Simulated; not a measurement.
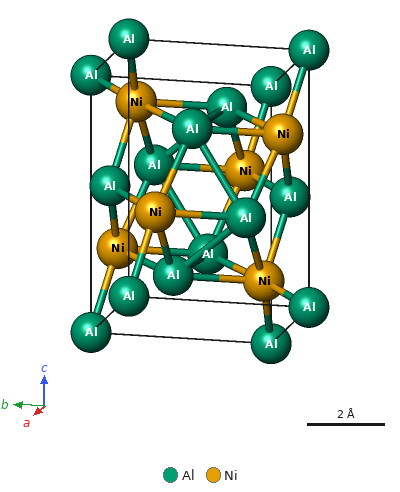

**Figure 1.** The structure as given in the input (ball-and-stick view of the cell of the calculation, seen at an oblique angle). An atom can appear more than once, as a periodic image.

Geometry relaxation, with input and output: Al3Ni2

System: Al3Ni2 (P-3m1, 10 atoms in the cell).
Method: DFT r2SCAN, scalar-relativistic, plane waves, PAW, no spin polarisation.

The structure derives from a Materials Project entry. It belongs to a series of runs on one base structure; here: 0 of 6 Al sites taken by Ga, cell and atoms relaxed.

### The program's output
```
Engine: dft, aarch64-unknown-linux-gnu
Pseudopotentials: kind: paw
Pseudopotential: Al, paw, valence charge 3, recommended cutoff 500 eV (meta_gga), Al.paw
Pseudopotential: Ni, paw, valence charge 18, recommended cutoff 500 eV (meta_gga), Ni.paw
Functional definition: r2SCAN
  parameter k0 = 0.174
  parameter k1 = 0.065
  parameter a1 = 4.9479
  exchange = r2scan_x(k0 = k0, k1 = k1, a1 = a1)
  correlation = r2scan_c
Crystal: 10 atoms, lattice volume = 135.180 Å³
Basis set: ecut = 500 eV, 3459 PW (Γ), exchange–correlation on 120×144×216 points (64 copies of the dense FFT grid, shifted against one another)
Bands: 55, of which v1, the nominal top of the filled ones, is band 45 counted from 1 (44 counted from 0)
Symmetry: 8 space group operations
Space group: P-3m1 (ITA 164), of the structure as read, at distance tolerance 5.1e-5 Å
k-points: 156 of 480
Non-local potential: Al, projectors of the file, l = 0: 2, l = 1: 2, l = 2: 1
Non-local potential: Ni, projectors of the file, l = 0: 3, l = 1: 2, l = 2: 3, l = 3: 1
PAW form: soft (Blöchl's): semilocal exchange-correlation on the pseudo side does not see the compensation charge
PAW frozen core: Al, regenerated for the run's functional (the file was generated under x = pbe(κ = 0.804, μ = 0.2195149727645171), c = pbe(β = 0.06672455060314922))
PAW frozen core: Ni, regenerated for the run's functional (the file was generated under x = pbe(κ = 0.804, μ = 0.2195149727645171), c = pbe(β = 0.06672455060314922))
PAW one-centre angular grid: Al, 302 points (default); XC on 160 Gauss nodes
PAW one-centre angular grid: Ni, 590 points (default); XC on 160 Gauss nodes
Initial density: superposition of atomic densities (neutral atoms: chi_scale 0, normalization atom), corrected by the library's trained network
Initial wavefunctions: pseudopotential atomic-orbital guess
Functional: x = r2scan, c = r2scan; τ floored in thin density (d = 2e-4 eV/Å³)
SCF iter   1: F=—  HF=-26629.875320 eV  |F-HF|=—  |Δ(HF+E_count)|=         —  Δρ=2.72e-2  dr2=9.06e-1  dr2_τ=2.55e-1  ethr=1.77e-3  ⟨swp⟩=8.6  Hψ=39039  notcnv=0  defer=95
preconditioner: auto → Kerker (q_TF=auto, 2.549 Å⁻¹)  [metal: Δε(μ)=0.015 eV  Ē_g=6.959 eV  σ=0.100 eV  W_gap=0.08  n_scr=36 (ndim 8)  ℏωp=24.3 eV  f_vac=0.000  D(μ)=2.10/eV (n_scr^D=10)]
SCF iter   2: F=—  HF=-26630.173722 eV  |F-HF|=—  |Δ(HF+E_count)|=   2.98e-1  Δρ=3.16e-2  dr2=7.63e-1  dr2_τ=4.98e-3  ethr=1.01e-3  ⟨swp⟩=3.0  Hψ=16174  notcnv=0  defer=491
SCF iter   3: F=—  HF=-26630.061145 eV  |F-HF|=—  |Δ(HF+E_count)|=   1.13e-1  Δρ=3.27e-3  dr2=2.90e-2  dr2_τ=1.10e-4  ethr=8.47e-4  ⟨swp⟩=2.3  Hψ=12384  notcnv=0  defer=491
SCF iter   4: F=—  HF=-26630.052972 eV  |F-HF|=—  |Δ(HF+E_count)|=   8.17e-3  Δρ=2.74e-3  dr2=5.85e-3  dr2_τ=4.55e-5  ethr=3.22e-5  ⟨swp⟩=2.1  Hψ=16568  notcnv=0  defer=485
SCF iter   5: F=—  HF=-26630.053020 eV  |F-HF|=—  |Δ(HF+E_count)|=   4.83e-5  Δρ=7.61e-4  dr2=6.96e-4  dr2_τ=4.86e-5  ethr=6.50e-6  ⟨swp⟩=2.3  Hψ=14863  notcnv=0  defer=485
SCF iter   6: F=—  HF=-26630.053053 eV  |F-HF|=—  |Δ(HF+E_count)|=   3.24e-5  Δρ=9.00e-4  dr2=6.30e-4  dr2_τ=4.49e-6  ethr=7.73e-7  ⟨swp⟩=2.0  Hψ=12403  notcnv=0  defer=485
SCF iter   7: F=—  HF=-26630.053142 eV  |F-HF|=—  |Δ(HF+E_count)|=   8.98e-5  Δρ=1.82e-4  dr2=2.86e-5  dr2_τ=3.91e-7  ethr=7.01e-7  ⟨swp⟩=2.1  Hψ=12626  notcnv=0  defer=485
SCF iter   8: F=—  HF=-26630.053148 eV  |F-HF|=—  |Δ(HF+E_count)|=   5.58e-6  Δρ=2.46e-5  dr2=1.38e-6  dr2_τ=1.14e-8  ethr=3.18e-8  ⟨swp⟩=2.0  Hψ=12530  notcnv=0  defer=485
SCF iter   9: F=—  HF=-26630.053148 eV  |F-HF|=—  |Δ(HF+E_count)|=   1.28e-7  Δρ=2.03e-5  dr2=4.98e-7  dr2_τ=1.88e-9  ethr=1.54e-9  ⟨swp⟩=2.0  Hψ=14892  notcnv=0  defer=485
SCF iter  10: F=-26630.053148 eV  HF=-26630.053148 eV  |F-HF|=7.72e-8  |Δ(HF+E_count)|=   4.22e-8  Δρ=9.12e-6  dr2=9.06e-8  dr2_τ=2.89e-10  ethr=1.11e-10  ⟨swp⟩=10.7  Hψ=40514  notcnv=0
SCF 1 converged in 10 iterations: F = -26630.053148 eV  dr2 = 9.06e-8
  greatest PAW one-centre occupation: 1.001 electrons in one spin orbital (limit 2), on the Ni atom at site 9 (counted from 0), in its partial waves of l = 1
relax step   1: F+E_penalty+E_count = -26630.05314805 eV  Δ(F+E_penalty+E_count) = +0.000e0 eV  max|allowed force component| = 8.512e-3 eV/Å  Δτ_max = 0.0000 Å  P = +0.010 GPa  Ω = 135.180 Å³  (10 SCF iters, dr2 threshold 1.00e-7 eV, accepted)
Initial density: handed on by an earlier stage of this run
Initial wavefunctions: pseudopotential atomic-orbital guess (no wavefunctions were taken with the density)
iter 1 solved again at ethr=2.09e-6 eV; its pass at ethr=3.10e-3 eV (dr2=1.88e-3 eV) is discarded
SCF iter   1: F=—  HF=-26630.053147 eV  |F-HF|=—  |Δ(HF+E_count)|=         —  Δρ=1.21e-5  dr2=1.03e-7  dr2_τ=5.52e-9  ethr=2.09e-6  ⟨swp⟩=2.9  Hψ=58110  notcnv=0
eigensolver tolerance schedule: the retry pair's looser diagonalisation over-reported the residual by 18273.04 of it (diagonalisation noise at an unbounded share of the residual, at the tolerance the schedule requests for it); recorded, not acted on — ethr = c·dr2/N_el stays at c = 1.0e-1
preconditioner: auto → Kerker (q_TF=auto, 2.549 Å⁻¹)  [metal: Δε(μ)=0.014 eV  Ē_g=6.841 eV  σ=0.100 eV  W_gap=0.08  n_scr=36 (ndim 8)  ℏωp=24.3 eV  f_vac=0.000  D(μ)=2.12/eV (n_scr^D=10)]
SCF iter   2: F=—  HF=-26630.053148 eV  |F-HF|=—  |Δ(HF+E_count)|=   7.25e-7  Δρ=1.64e-5  dr2=1.97e-7  dr2_τ=7.31e-9  ethr=1.14e-10  ⟨swp⟩=3.8  Hψ=22090  notcnv=0
SCF iter   3: F=—  HF=-26630.053148 eV  |F-HF|=—  |Δ(HF+E_count)|=   2.90e-8  Δρ=1.56e-6  dr2=3.93e-9  dr2_τ=1.45e-9  ethr=1.14e-10  ⟨swp⟩=2.0  Hψ=11943  notcnv=0
SCF iter   4: F=—  HF=-26630.053148 eV  |F-HF|=—  |Δ(HF+E_count)|=  1.16e-10  Δρ=1.71e-6  dr2=5.06e-9  dr2_τ=2.14e-11  ethr=1.00e-12  ⟨swp⟩=8.1  Hψ=42213  notcnv=0
SCF iter   5: F=-26630.053148 eV  HF=-26630.053148 eV  |F-HF|=5.31e-10  |Δ(HF+E_count)|=  3.53e-10  Δρ=1.09e-6  dr2=7.59e-10  dr2_τ=4.93e-11  ethr=1.00e-12  ⟨swp⟩=3.0  Hψ=34401  notcnv=0
SCF 2 converged in 5 iterations: F = -26630.053148 eV  dr2 = 7.59e-10
relax step   2: F+E_penalty+E_count = -26630.05314812 eV  Δ(F+E_penalty+E_count) = -6.762e-8 eV  max|allowed force component| = 8.538e-3 eV/Å  Δτ_max = 0.0000 Å  P = +0.009 GPa  Ω = 135.180 Å³  stress off target by 1.13e-1 GPa  SCF on the basis re-selected at this cell (its energy is not comparable with the rows above)  (5 SCF iters)
```

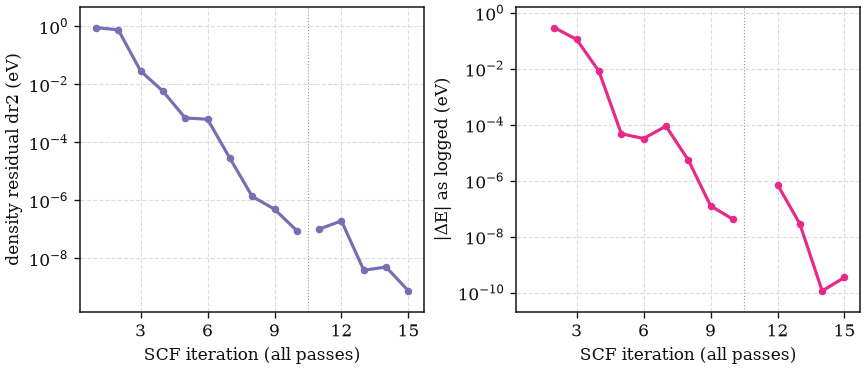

**Figure 2.** Convergence of the self-consistent field: density residual dr2 and size of the energy change against the SCF iteration. The dotted lines part the SCF passes of the relaxation: geometry steps, rejected trials and re-solves on a re-selected basis. The passes take 10 and 5 iterations.

```
basis re-selected at this cell: Δ(F+E_penalty+E_count) = -6.762e-8 eV, ΔP = -0.001 GPa vs the last step (what re-selecting the basis moved, of the pressure what is left beyond the Pulay correction that the steps carried, after the strain that the cell walked since its last selection, with what the two solves' SCF thresholds leave and, on support functions, any second-order correction that the steps lacked; it is no measure of the basis error at this ecutwfc). This SCF's stress stands 1.13e-1 GPa from its target on what of the cell is left free (relax.cell.stress_tol is 1.50e-1 GPa) and its largest allowed force component is 8.54e-3 eV/Å (relax.f_tol is 1.50e-2 eV/Å): within both
SCF converged after 5 iterations
Free energy (F): -26630.053148 eV
Harris-Foulkes:  -26630.053148 eV  (|F-HF|=5.31e-10)
Internal energy: -26630.042548 eV  (E = F + TS)
E sigma→0 (E₀):  -26630.047848 eV
Entropy (-TS):   -0.010600 eV (-1.060 meV/atom)
Fermi energy:    11.249399 eV
--- Per-component energies (eV) ---
  E_band       = -1619.626328
  E_kinetic    = 1289.397927
  E_local      = -20509.121828  (includes V_loc(G=0)·N_el)
  E_nonlocal   = 2613.572442
  E_hartree    = 8939.672352
  E_xc         = -543.760116
  E_vxc        = -669.029403  (∫ρ·V_xc dr)
  E_paw        = -9418.303032  (= ΣΔE_a)
  E_vpaw       = -2268.295835  (= ΣTr[D̂ρ^β])
  E_aug_tail   = 0.000931  (compensation charges beyond the density's cutoff)
  E_vtau       = 44.500946  (kinetic-family band-sum trace: ∫τ·v_τ [+ j·A + Jᵃ·Aᵃ] dr)
  E_ewald      = -8999.940301
  E_core_change = -1.560923  (= ΣΔE_core)
  E_smearing   = -0.010600  (= −TS)
  E_closure    = -0.000000  (closes the sum)
  Σ components = -26630.053148   (vs F -26630.053148, Δ=0.00e0)
--- Forces (eV/Å), atoms counted from 1 ---
  atom   1  Al    -0.00000000     0.00000000    -0.00000000
  atom   2  Al    -0.00000000     0.00000000     0.00000000
  atom   3  Al     0.00363733     0.00210001    -0.00853848
  atom   4  Al     0.00363733     0.00210001    -0.00853848
  atom   5  Al    -0.00363733    -0.00210001     0.00853848
  atom   6  Al    -0.00363733    -0.00210001     0.00853848
  atom   7  Ni     0.00607423     0.00350696    -0.00335997
  atom   8  Ni     0.00607423     0.00350696    -0.00335997
  atom   9  Ni    -0.00607423    -0.00350696     0.00335997
  atom  10  Ni    -0.00607423    -0.00350696     0.00335997
  max |Σ_I F_I| component: 4.34e-18 eV/Å
--- Stress (GPa, compression-positive) ---
       -0.074388      -0.055385       0.007951
       -0.055385      -0.010435       0.004591
        0.007951       0.004591       0.112961
  P = ⅓ Tr σ = 0.0094 GPa (0.094 kbar)
--- Band table (eV; the first three rows and the last of 156) ---
  k-point 0: bands = ["-95.7629", "-95.7611", "-95.7594", "-95.7576", "-54.7144", "-54.7122", "-54.7089", "-54.6994", "-54.6843", "-54.6832", "-54.6821", "-54.6739", "-54.6637", "-54.6612", "-54.6602", "-54.6581", "0.1365", "3.0434", "3.5610", "5.7732", "6.2168", "6.4542", "7.4881", "7.5203", "7.5205", "8.1251", "8.1762", "8.1770", "8.2781", "8.7963", "8.8173", "8.8734", "8.9375", "9.0639", "9.0643", "9.0866", "9.3530", "9.4406", "9.5464", "9.5475", "9.6548", "9.6645", "9.9033", "9.9349", "12.5301", "12.5309", "12.7457", "13.5709", "13.7254", "14.5440", "14.5446", "16.2038", "16.2284", "16.4135", "16.8155"]
  k-point 1: bands = ["-95.7629", "-95.7613", "-95.7591", "-95.7576", "-54.7144", "-54.7126", "-54.7081", "-54.7001", "-54.6841", "-54.6823", "-54.6822", "-54.6745", "-54.6635", "-54.6613", "-54.6600", "-54.6582", "0.2281", "2.3425", "4.3633", "5.8309", "6.2528", "6.4479", "7.3632", "7.4756", "7.5554", "8.0697", "8.1234", "8.1964", "8.2180", "8.5762", "8.6390", "8.9138", "9.0024", "9.0436", "9.1793", "9.1989", "9.4070", "9.4582", "9.4863", "9.5411", "9.7032", "9.8184", "9.9155", "9.9707", "11.9042", "12.1590", "12.9654", "13.7589", "13.8327", "14.4242", "15.0202", "16.2878", "16.7734", "16.8624", "16.9947"]
  k-point 2: bands = ["-95.7626", "-95.7618", "-95.7587", "-95.7579", "-54.7142", "-54.7133", "-54.7064", "-54.7020", "-54.6838", "-54.6827", "-54.6804", "-54.6760", "-54.6629", "-54.6617", "-54.6596", "-54.6586", "0.5017", "1.5730", "5.3824", "5.9877", "6.3270", "6.3971", "7.1263", "7.3160", "7.6592", "7.9054", "7.9647", "8.0357", "8.2515", "8.4297", "8.5816", "8.8357", "8.9139", "8.9931", "9.2880", "9.3551", "9.3615", "9.5104", "9.5153", "9.5331", "9.8584", "9.9772", "10.0065", "10.2360", "10.9301", "11.4823", "13.4771", "14.0596", "14.1317", "14.4875", "15.9770", "16.1530", "16.5379", "16.7406", "16.9682"]
  k-point 155: bands = ["-95.7611", "-95.7611", "-95.7593", "-95.7593", "-54.7124", "-54.7124", "-54.7089", "-54.7089", "-54.6851", "-54.6851", "-54.6733", "-54.6733", "-54.6629", "-54.6629", "-54.6589", "-54.6589", "4.4184", "4.4184", "4.4548", "4.4548", "4.8158", "4.8158", "5.5053", "5.5053", "7.4885", "7.4885", "8.1654", "8.1654", "8.2722", "8.2722", "8.7069", "8.7069", "8.7492", "8.7492", "8.8202", "8.8202", "9.2963", "9.2963", "9.4481", "9.4481", "9.4851", "9.4851", "10.1914", "10.1914", "10.8429", "10.8429", "12.8868", "12.8868", "13.6371", "13.6371", "14.7417", "14.7417", "18.0715", "18.0715", "19.0328"]
--- Relaxed structure (1 steps of the walk, 1 accepted, 1 SCFs on fresh bases) ---
  F+E_penalty+E_count = -26630.05314812 eV   max|allowed force component| = 8.538e-3 eV/Å   (the final SCF, on the basis selected at the relaxed cell)
  cell:  # Å, volume = 135.1797 Å³
    - [-2.0033606816234326, 3.4699224864864706, 0.0]
    - [0.0, 0.0, 4.8615270301]
    - [6.010082044923433, 3.4699224864594127, 0.0]
  atoms:
    - { symbol: Al, position: [0.0, 0.0, 0.0] }
    - { symbol: Al, position: [0.4999999999999999, 0.0, 0.5] }
    - { symbol: Al, position: [0.5, 0.6484376368999999, 0.1666666667] }
    - { symbol: Al, position: [0.0, 0.6484376368999999, 0.6666666666999999] }
    - { symbol: Al, position: [0.0, 0.3515623631, 0.3333333333] }
    - { symbol: Al, position: [0.4999999999999999, 0.3515623631, 0.8333333333000001] }
    - { symbol: Ni, position: [0.5, 0.1462123368, 0.1666666667] }
    - { symbol: Ni, position: [0.0, 0.1462123368, 0.6666666666999999] }
    - { symbol: Ni, position: [0.0, 0.8537876631999999, 0.3333333333] }
    - { symbol: Ni, position: [0.4999999999999999, 0.8537876631999999, 0.8333333333000001] }
```

### Trajectory as extended XYZ (Å, eV, eV/Å), 2 frames, from step=1 to step=2
```
10
Lattice="-2.0034 3.4699 0.0000 0.0000 0.0000 4.8615 6.0101 3.4699 0.0000" Properties=species:S:1:pos:R:3:forces:R:3 step=1 energy=-26630.05315 pressure_GPa=0.01
Al    0.0000    0.0000    0.0000    0.0000   0.0000   0.0000
Al    2.0034    3.4699    0.0000    0.0000   0.0000   0.0000
Al    0.0000    2.3133    3.1524    0.0036   0.0021  -0.0085
Al    4.0067    2.3133    3.1524    0.0036   0.0021  -0.0085
Al    2.0034    1.1566    1.7091   -0.0036  -0.0021   0.0085
Al    4.0067    4.6266    1.7091   -0.0036  -0.0021   0.0085
Ni    0.0000    2.3133    0.7108    0.0061   0.0035  -0.0034
Ni    4.0067    2.3133    0.7108    0.0061   0.0035  -0.0034
Ni    2.0034    1.1566    4.1507   -0.0061  -0.0035   0.0034
Ni    4.0067    4.6266    4.1507   -0.0061  -0.0035   0.0034
10
Lattice="-2.0034 3.4699 0.0000 0.0000 0.0000 4.8615 6.0101 3.4699 0.0000" Properties=species:S:1:pos:R:3:forces:R:3 step=2 energy=-26630.05315 pressure_GPa=0.01
Al    0.0000    0.0000    0.0000    0.0000   0.0000   0.0000
Al    2.0034    3.4699    0.0000    0.0000   0.0000   0.0000
Al    0.0000    2.3133    3.1524    0.0036   0.0021  -0.0085
Al    4.0067    2.3133    3.1524    0.0036   0.0021  -0.0085
Al    2.0034    1.1566    1.7091   -0.0036  -0.0021   0.0085
Al    4.0067    4.6266    1.7091   -0.0036  -0.0021   0.0085
Ni    0.0000    2.3133    0.7108    0.0061   0.0035  -0.0034
Ni    4.0067    2.3133    0.7108    0.0061   0.0035  -0.0034
Ni    2.0034    1.1566    4.1507   -0.0061  -0.0035   0.0034
Ni    4.0067    4.6266    4.1507   -0.0061  -0.0035   0.0034
```

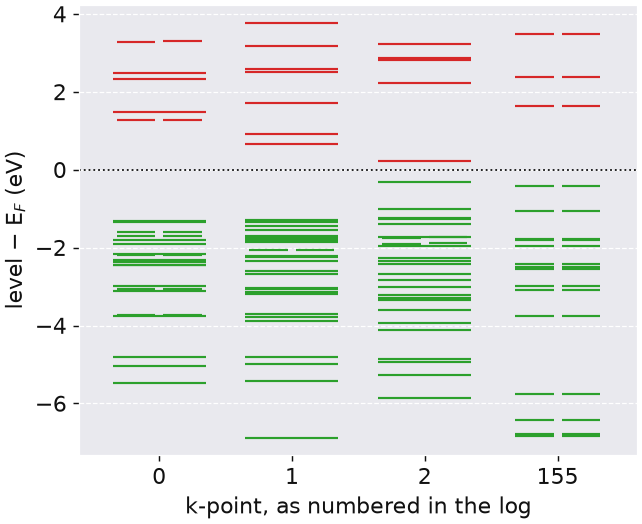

**Figure 3.** Kohn–Sham levels near the Fermi level (dotted) at the few k-points that the log prints; levels within 0.02 eV of each other stand side by side. The system is metallic on the full mesh.

This output came from the following input.

### The input
```yaml
crystal:
  lattice:
    - [-2.0033606816, 3.4699224865, 0.0]
    - [0.0, 0.0, 4.8615270301]
    - [6.0100820449, 3.4699224865, 0.0]
  atoms:
    - { symbol: Al, position: [0.0, 0.0, 0.0] }
    - { symbol: Al, position: [0.5, 0.0, 0.5] }
    - { symbol: Al, position: [0.5, 0.6484376369, 0.1666666667] }
    - { symbol: Al, position: [0.0, 0.6484376369, 0.6666666667] }
    - { symbol: Al, position: [0.0, 0.3515623631, 0.3333333333] }
    - { symbol: Al, position: [0.5, 0.3515623631, 0.8333333333] }
    - { symbol: Ni, position: [0.5, 0.1462123368, 0.1666666667] }
    - { symbol: Ni, position: [0.0, 0.1462123368, 0.6666666667] }
    - { symbol: Ni, position: [0.0, 0.8537876632, 0.3333333333] }
    - { symbol: Ni, position: [0.5, 0.8537876632, 0.8333333333] }
basis:
  ecutwfc: 500
kpoints:
  mp_grid: { grid: [10, 8, 6] }
hamiltonian:
  xc: r2scan
scf:
  occupations: { method: gaussian, width: 0.1 }
output:
  forces: true
  stress: true
  eigenvalues: true
relax:
  adjacent_minimum: "off"
  f_tol: 0.015
  max_steps: 60
  cell: { stress_tol: 0.15 }
```

Run as:
```bash
dft run input.yaml --threads 2 --pin off --max-ram 5120MiB --backend cpu --events-out ev --progress --plain --runs-dir out
```

### Results in brief

| quantity | value |
| --- | --- |
| outcome | converged |
| space group (tolerance 0.01 Å) | P-3m1 (164) |
| electrons treated | 90 |
| free energy | −26630.0531 eV |
| Fermi energy | 11.249 eV |
| gap on the k-point mesh | none (metallic) |
| pressure | 0.01 GPa |
| final volume | 135.18 Å³ |
| largest force (length of the vector) at the end | 0.010 eV/Å |
| final cell | a = 4.007 Å, b = 4.862 Å, c = 6.940 Å, α = 90.00°, β = 90.00°, γ = 90.00° |
| hardware | 2 threads of Arm Neoverse V1, 24 GiB of memory available, shared host |
| wall time | 3.7 min (CPU time 7.3 min) |
| peak memory | 1.3 GiB |

### Remarks

The run has no spin polarisation, so a magnetic state may lie lower.
